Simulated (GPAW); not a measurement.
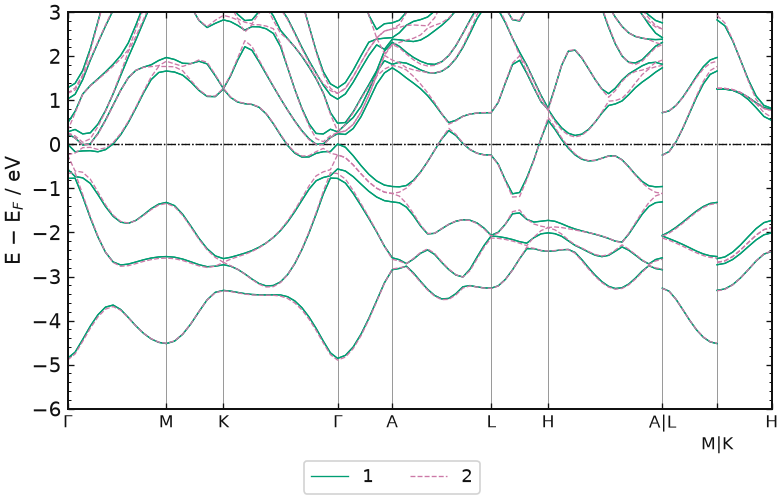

Band structures of CdI2-type Ta2N, space group P-3m1, 3 atoms in the cell (a = 3.113 Å, c = 4.870 Å (hexagonal axes)), by two methods on the same cell. Each is counted from its own Fermi level.

Which curve is which? The methods: PBEsol+SOC, PBEsol.

1 is PBEsol+SOC; 2 is PBEsol. PBEsol+SOC gives a metal and PBEsol gives a metal. Spin-orbit coupling splits levels that are degenerate without it.

Settings. PBEsol+SOC: PAW data sets generated in the run's folder for this functional, spin-orbit coupling, no magnetisation, 10×10×6 k mesh, 800 eV cutoff, Fermi-Dirac smearing of 0.05 eV (GPAW 26.7.0). PBEsol: PAW data sets generated in the run's folder for this functional, no spin polarisation, no spin-orbit coupling, 10×10×6 k mesh, 800 eV cutoff, Fermi-Dirac smearing of 0.05 eV (GPAW).

Bands are joined in order of energy. The cell is at −9 GPa in PBEsol+SOC and −9 GPa in PBEsol. The cell comes from a database of computed structures, and whether it is the stable form of this composition wasn't checked. PBEsol+SOC: spin-orbit coupling was added after a scalar SCF, so levels and gaps hold it while energy, forces, pressure and moments don't. PBEsol+SOC: this program's spin-orbit splittings come out too wide for heavy elements.

Of two timed runs behind this (PBEsol band structure; inputs of 3 atoms), the shorter took 2.2 min of wall time and the longer 2.3 min, on one thread of Arm Neoverse V2. The hosts were shared with other jobs.
